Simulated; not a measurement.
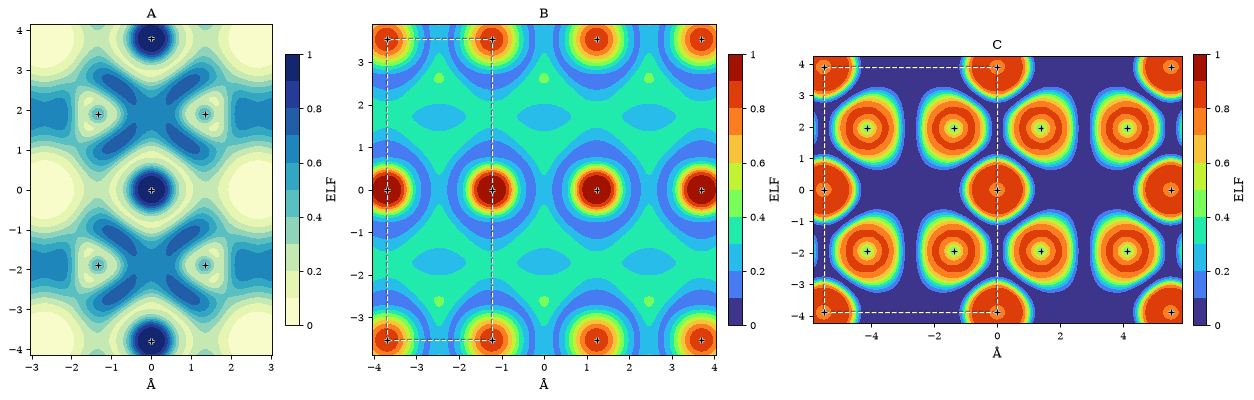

The ELF of 3 systems, each on a plane through atoms (crosses mark nuclei in the plane).

Method: DFT PBE, scalar-relativistic, plane waves, PAW.

System 1: CoSi2, the (011) plane of the conventional cell. Space group Fm-3m; a cell that goes back to a database of computed crystals (as listed there, or changed since), not necessarily the ambient phase; computed without spin polarisation.

```cif
data_structure
_symmetry_space_group_name_H-M 'P 1'
_symmetry_Int_Tables_number 1
_cell_length_a 5.3596
_cell_length_b 5.3596
_cell_length_c 5.3596
_cell_angle_alpha 90.000
_cell_angle_beta 90.000
_cell_angle_gamma 90.000
_cell_volume 153.95
loop_
_atom_site_label
_atom_site_type_symbol
_atom_site_fract_x
_atom_site_fract_y
_atom_site_fract_z
_atom_site_occupancy
Co1 Co 0.00000 0.00000 0.00000 1
Co2 Co 0.50000 0.50000 0.00000 1
Co3 Co 0.50000 0.00000 0.50000 1
Co4 Co 0.00000 0.50000 0.50000 1
Si1 Si 0.75000 0.25000 0.25000 1
Si2 Si 0.25000 0.75000 0.25000 1
Si3 Si 0.25000 0.25000 0.75000 1
Si4 Si 0.75000 0.75000 0.75000 1
Si5 Si 0.25000 0.25000 0.25000 1
Si6 Si 0.75000 0.75000 0.25000 1
Si7 Si 0.75000 0.25000 0.75000 1
Si8 Si 0.25000 0.75000 0.75000 1
```

System 2: FeCo3, the (010) plane of the conventional cell. Space group P4/mmm; a cell that goes back to a database of computed crystals (as listed there, or changed since), not necessarily the ambient phase; computed pressure about 8 GPa in this cell; spin-polarised.

```cif
data_structure
_symmetry_space_group_name_H-M 'P 1'
_symmetry_Int_Tables_number 1
_cell_length_a 2.4660
_cell_length_b 2.4660
_cell_length_c 7.0635
_cell_angle_alpha 90.000
_cell_angle_beta 90.000
_cell_angle_gamma 90.000
_cell_volume 42.95
loop_
_atom_site_label
_atom_site_type_symbol
_atom_site_fract_x
_atom_site_fract_y
_atom_site_fract_z
_atom_site_occupancy
Fe1 Fe 0.00000 0.00000 0.00000 1
Co1 Co 0.50000 0.50000 0.74540 1
Co2 Co 0.00000 0.00000 0.50000 1
Co3 Co 0.50000 0.50000 0.25460 1
```

System 3: CaF2, the (011) plane of the conventional cell. Space group Fm-3m.

```
Ca F
1.0
     5.51044    0.00000    0.00000
     0.00000    5.51044    0.00000
     0.00000    0.00000    5.51044
Ca F
4 8
Direct
  0.00000 0.00000 0.00000
  0.50000 0.50000 0.00000
  0.50000 0.00000 0.50000
  0.00000 0.50000 0.50000
  0.25000 0.25000 0.25000
  0.75000 0.75000 0.25000
  0.75000 0.25000 0.75000
  0.25000 0.75000 0.75000
  0.75000 0.25000 0.25000
  0.25000 0.75000 0.25000
  0.25000 0.25000 0.75000
  0.75000 0.75000 0.75000
```

Q: Match each panel to its system.

A: Panel A is system 1, CoSi2: the plane holds Co and Si. Co–Si (2.32 Å): the ELF peaks at about 0.75 in the valence shell of Si, 0.9 Å from its nucleus, and is about 0.50 at the midpoint. Panel B is system 2, FeCo3: the plane holds Fe and Co. Co–Co (2.47 Å): the ELF is about 0.25 at the midpoint (no shared electron pair shows on this line). Panel C is system 3, CaF2: the plane holds Ca and F. Ca–F (2.39 Å): the ELF is about 0.05 at the midpoint: an ionic contact with no shared pair.

Wall times: PBE cell relaxation (2 runs, 3 atoms), 2.6 to 7.3 s each on 4 threads of Arm Neoverse V1; PBE single point (4 atoms), 1.9 min on one thread of AMD EPYC 7R43 (Zen 3). Launch command of the longest: `dft run input.yaml --threads 1 --pin off --max-ram 2560MiB --backend cpu --events-out ev --progress --plain --runs-dir out`. This isn't a like-for-like benchmark. The hosts were shared, and the program was a development build.
